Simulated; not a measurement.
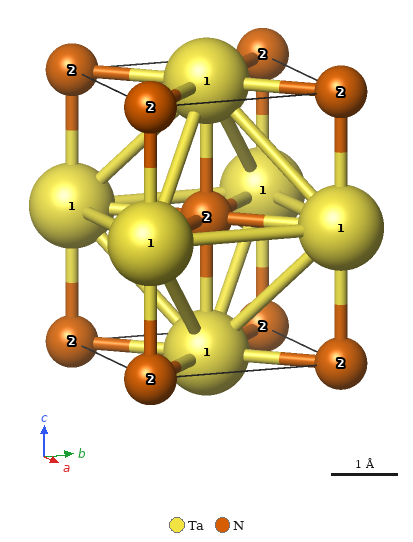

Figure 1. The structure (ball-and-stick view of the cell 2 times as large as that of the calculation, set on its symmetry axes, seen slightly off an axis; atoms are numbered from 1 in the order of the input). An atom can appear more than once, as a periodic image.

## TaN: single-point calculation

TaN (2 atoms in the cell), computed with DFT r2SCAN, scalar-relativistic, plane waves, PAW, no spin polarisation.

The structure derives from an entry of the Crystallography Open Database. It belongs to a series of runs on one base structure; here: strain +0.025 along x and y, -0.025 along z, atoms carried along. Figures and captions count atoms from 1; the log counts them from 0 in places.

What the program printed
```
Engine: dft, x86_64-unknown-linux-gnu
Pseudopotentials: kind: paw
Pseudopotential: Ta, paw, valence charge 13, recommended cutoff 500 eV (meta_gga), Ta.paw
Pseudopotential: N, paw, valence charge 5, recommended cutoff 500 eV (meta_gga), N.paw
Functional definition: r2SCAN
  parameter k0 = 0.174
  parameter k1 = 0.065
  parameter a1 = 4.9479
  exchange = r2scan_x(k0 = k0, k1 = k1, a1 = a1)
  correlation = r2scan_c
Crystal: 2 atoms, lattice volume = 21.196 Å³
Basis set: ecut = 500 eV, 535 PW (Γ), exchange–correlation on 96×96×96 points (64 copies of the dense FFT grid, shifted against one another)
Bands: 13, of which v1, the nominal top of the filled ones, is band 9 counted from 1 (8 counted from 0)
Symmetry: 16 space group operations
Space group: I4/mmm (ITA 139), of the structure as read, at distance tolerance 2.8e-5 Å
k-points: 480 of 5832
Non-local potential: Ta, projectors of the file, l = 0: 3, l = 1: 2, l = 2: 2, l = 3: 1
Non-local potential: N, projectors of the file, l = 0: 2, l = 1: 2, l = 2: 1
PAW form: soft (Blöchl's): semilocal exchange-correlation on the pseudo side does not see the compensation charge
PAW frozen core: Ta, regenerated for the run's functional (the file was generated under x = pbe(κ = 0.804, μ = 0.2195149727645171), c = pbe(β = 0.06672455060314922))
PAW frozen core: N, regenerated for the run's functional (the file was generated under x = pbe(κ = 0.804, μ = 0.2195149727645171), c = pbe(β = 0.06672455060314922))
PAW one-centre angular grid: Ta, 590 points (default); XC on 160 Gauss nodes
PAW one-centre angular grid: N, 302 points (default); XC on 160 Gauss nodes
Initial density: superposition of atomic densities (neutral atoms: chi_scale 0, normalization atom), corrected by the library's trained network
Initial wavefunctions: pseudopotential atomic-orbital guess
Functional: x = r2scan, c = r2scan; τ floored in thin density (d = 2e-4 eV/Å³)
SCF iter   1: F=—  HF=-10330.916095 eV  |F-HF|=—  |Δ(HF+E_count)|=         —  Δρ=7.86e-3  dr2=4.90e-3  dr2_τ=1.37e-1  ethr=1.77e-3  ⟨swp⟩=5.5  Hψ=77738  notcnv=0  defer=104
automatic band count: the SCF goes on with 17 bands, as 13 were too few: the levels above may hold too much charge
preconditioner: auto → none  [metal: Δε(μ)=0.010 eV  Ē_g=16.487 eV  σ=0.150 eV  W_gap=0.04  n_scr=8 (ndim 8)  ℏωp=25.5 eV  f_vac=0.000  D(μ)=0.78/eV (n_scr^D=8)  sad-step TF]
SCF iter   2: F=—  HF=-10330.987792 eV  |F-HF|=—  |Δ(HF+E_count)|=   7.17e-2  Δρ=6.48e-3  dr2=5.79e-3  dr2_τ=3.16e-4  ethr=2.72e-5  ⟨swp⟩=2.0  Hψ=17933  notcnv=0  defer=1142
SCF iter   3: F=—  HF=-10330.988235 eV  |F-HF|=—  |Δ(HF+E_count)|=   4.43e-4  Δρ=3.85e-3  dr2=1.18e-3  dr2_τ=3.14e-4  ethr=2.72e-5  ⟨swp⟩=2.0  Hψ=9018  notcnv=0  defer=1142
SCF iter   4: F=—  HF=-10330.988821 eV  |F-HF|=—  |Δ(HF+E_count)|=   5.86e-4  Δρ=2.44e-3  dr2=1.31e-3  dr2_τ=9.21e-5  ethr=6.58e-6  ⟨swp⟩=2.7  Hψ=11231  notcnv=0  defer=1142
SCF iter   5: F=—  HF=-10330.988564 eV  |F-HF|=—  |Δ(HF+E_count)|=   2.57e-4  Δρ=2.23e-4  dr2=5.93e-6  dr2_τ=8.15e-7  ethr=6.58e-6  ⟨swp⟩=2.2  Hψ=8796  notcnv=0  defer=1142
SCF iter   6: F=—  HF=-10330.988565 eV  |F-HF|=—  |Δ(HF+E_count)|=   5.42e-7  Δρ=6.41e-5  dr2=1.01e-6  dr2_τ=6.92e-8  ethr=3.29e-8  ⟨swp⟩=2.3  Hψ=10062  notcnv=0  defer=1142
SCF iter   7: F=—  HF=-10330.988565 eV  |F-HF|=—  |Δ(HF+E_count)|=   5.71e-8  Δρ=3.33e-5  dr2=2.65e-7  dr2_τ=9.07e-9  ethr=5.59e-9  ⟨swp⟩=1.9  Hψ=8830  notcnv=0  defer=1142
SCF iter   8: F=-10330.988565 eV  HF=-10330.988565 eV  |F-HF|=2.65e-8  |Δ(HF+E_count)|=   1.10e-8  Δρ=1.45e-5  dr2=4.88e-8  dr2_τ=2.11e-9  ethr=5.56e-10  ⟨swp⟩=12.3  Hψ=46499  notcnv=0
SCF 1 converged in 8 iterations: F = -10330.988565 eV  dr2 = 4.88e-8
  greatest PAW one-centre occupation: 0.998 electrons in one spin orbital (limit 2), on the Ta atom at site 0 (counted from 0), in its partial waves of l = 0
SCF converged after 8 iterations
Free energy (F): -10330.988565 eV
Harris-Foulkes:  -10330.988565 eV  (|F-HF|=2.65e-8)
Internal energy: -10330.979836 eV  (E = F + TS)
E sigma→0 (E₀):  -10330.984200 eV
Entropy (-TS):   -0.008729 eV (-4.365 meV/atom)
Fermi energy:    21.852838 eV
--- Per-component energies (eV) ---
  E_band       = -58.713900
  E_kinetic    = 503.640900
  E_local      = -584.464397  (includes V_loc(G=0)·N_el)
  E_nonlocal   = 59.847944
  E_hartree    = 198.004861
  E_xc         = -265.953007
  E_vxc        = -308.935197  (∫ρ·V_xc dr)
  E_paw        = -8552.395682  (= ΣΔE_a)
  E_vpaw       = -140.787197  (= ΣTr[D̂ρ^β])
  E_aug_tail   = 0.000087  (compensation charges beyond the density's cutoff)
  E_vtau       = 15.975875  (kinetic-family band-sum trace: ∫τ·v_τ [+ j·A + Jᵃ·Aᵃ] dr)
  E_ewald      = -1688.874696
  E_core_change = -0.785845  (= ΣΔE_core)
  E_smearing   = -0.008729  (= −TS)
  E_closure    = 0.000000  (closes the sum)
  Σ components = -10330.988565   (vs F -10330.988565, Δ=0.00e0)
--- Forces (eV/Å), atoms counted from 1 ---
  atom   1  Ta     0.00000000    -0.00000000    -0.00000000
  atom   2  N     -0.00000000     0.00000000     0.00000000
  max |Σ_I F_I| component: 4.34e-29 eV/Å
--- Stress (GPa, compression-positive) ---
       -8.310447       0.000000      -0.000000
        0.000000      -8.310447      -0.000000
       -0.000000      -0.000000      25.357478
  P = ⅓ Tr σ = 2.9122 GPa (29.122 kbar)
--- Band table (eV; the first three rows and the last of 480) ---
  k-point 0: bands = ["-49.6191", "-15.2189", "-15.2189", "-15.1993", "1.8181", "17.6107", "17.6107", "17.8380", "19.5003", "19.5003", "20.0999", "21.6811", "21.8214", "24.2355", "31.5590", "45.5201", "47.0568"]
  k-point 1: bands = ["-49.6172", "-15.2432", "-15.2225", "-15.2058", "1.8941", "17.2275", "17.3322", "17.5390", "19.6526", "19.6897", "20.2032", "21.9816", "22.1420", "24.4813", "31.7953", "44.7585", "46.2353"]
  k-point 2: bands = ["-49.6119", "-15.3249", "-15.2327", "-15.2118", "2.1154", "16.3533", "16.7250", "16.9089", "20.0043", "20.0431", "20.4282", "22.7522", "22.9495", "25.1363", "32.4601", "43.0614", "44.8385"]
  k-point 479: bands = ["-49.5288", "-15.9601", "-15.5570", "-15.5570", "3.0381", "15.1317", "16.1492", "16.6663", "16.6663", "24.1830", "25.4237", "25.4237", "26.7271", "29.6210", "31.2272", "39.2645", "39.2645"]
```

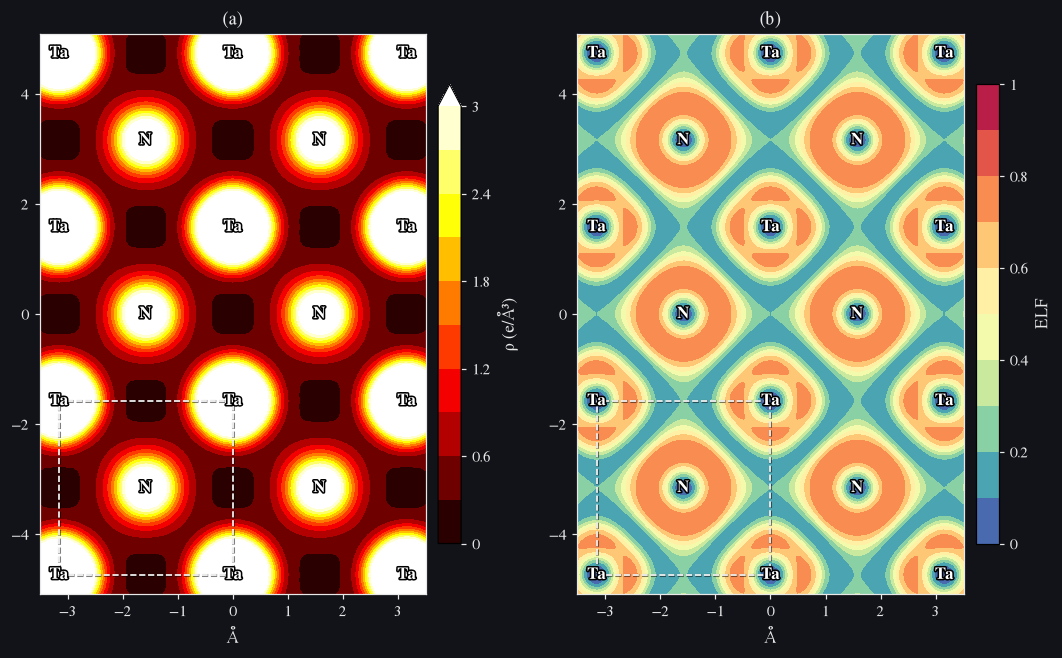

Figure 2. (a) valence charge density (pseudo); (b) ELF on the (001) plane of the conventional cell. Ta–N (2.23 Å): the density is about 0.49 e/Å³ at the midpoint; the ELF is about 0.15 at the midpoint (a polar contact without a shared pair, in a metal). Ta–Ta (3.16 Å): the density is about 0.22 e/Å³ at the midpoint; the ELF is about 0.20 at the midpoint (no shared electron pair). Away from the nuclei the density in this plane falls to 0.22 e/Å³ at its lowest. The strong features right at Ta lie inside the PAW spheres (semicore, d or f shells) and say nothing about bonding. The plotted fields are those of the smooth pseudo-waves, so they aren't physical inside the PAW spheres.

The run was set up as follows.

Input
```yaml
crystal:
  lattice:
    - [0.0, 2.233475, 2.124525]
    - [2.233475, 0.0, 2.124525]
    - [2.233475, 2.233475, 0.0]
  atoms:
    - { symbol: Ta, position: [0.5, 0.5, 0.5] }
    - { symbol: "N", position: [0.0, 0.0, 0.0] }
basis:
  ecutwfc: 500
kpoints:
  mp_grid: { grid: [18, 18, 18] }
hamiltonian:
  xc: r2scan
scf:
  occupations: { method: gaussian, width: 0.15 }
output:
  forces: true
  stress: true
  eigenvalues: true
  write_density: true
  write_potential: true
  elf: true
  volumetric_format: npy
```

Launched with:
```bash
dft run input.yaml --threads 1 --pin off --max-ram 2560MiB --backend cpu --events-out ev --progress --plain --runs-dir out
```

Summary

```json
{"quantity": "outcome", "value": "converged"}
{"quantity": "space group (tolerance 0.01 Å)", "value": "I4/mmm (139)"}
{"quantity": "electrons treated", "value": "18"}
{"quantity": "free energy", "value": "−10330.9886 eV"}
{"quantity": "Fermi energy", "value": "21.853 eV"}
{"quantity": "gap on the k-point mesh", "value": "none (metallic)"}
{"quantity": "pressure", "value": "2.91 GPa"}
{"quantity": "largest force (length of the vector)", "value": "under 0.001 eV/Å"}
{"quantity": "hardware", "value": "1 thread of Intel Xeon @ 2.70GHz, 189 GiB of memory available, shared host"}
{"quantity": "wall time", "value": "26 s"}
{"quantity": "peak memory", "value": "0.53 GiB"}
```

Spin–orbit coupling is left out, which matters for Ta.
